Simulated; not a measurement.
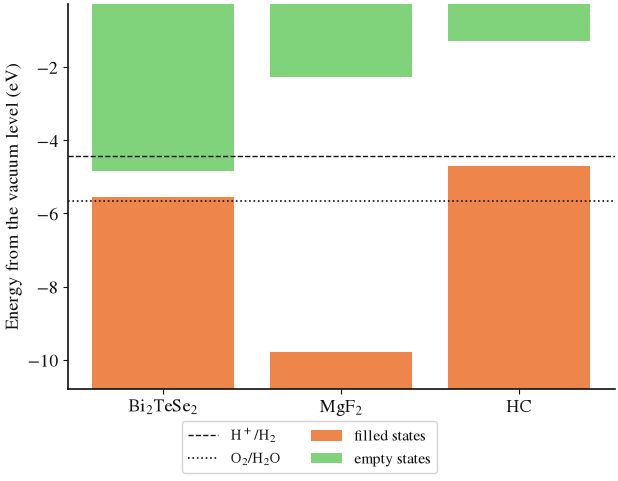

Band edges of slabs and sheets against the vacuum level (both faces alike; atoms relaxed; no spin-orbit coupling; edges read on the k mesh, good to about 0.1 eV). The lines mark the redox levels of water at pH 0 (−4.44 and −5.67 eV). Level of theory: DFT PBE+D3(BJ), scalar-relativistic, plane waves, PAW, no spin polarisation.

The systems: a (001) slab cut from Bi2TeSe2 (R-3m), ended by Se planes, 10 atoms in the cell; MgF2 (slab), 3 atoms in the cell, 1T type; HC (slab), 4 atoms in the cell, chair type.

### Give the ionisation potentials and electron affinities.

Bi2TeSe2(001): ionisation potential 5.54 eV, electron affinity 4.83 eV; MgF2 sheet: ionisation potential 9.79 eV, electron affinity 2.28 eV; HC sheet: ionisation potential 4.72 eV, electron affinity 1.28 eV.

Semilocal functionals usually give gaps that are too small, while the missing spin-orbit coupling works the other way where Bi and Te is present.

Wall-clock times: PBE+D3(BJ) cell relaxation (3 atoms), 9.6 s; PBE+D3(BJ) single point (4 atoms), 50 s; PBE+D3(BJ) relaxation (10 atoms), 74 s. They ran on one thread (processor not recorded). The times give a sense of scale, and aren't a controlled comparison. The program was a development build.
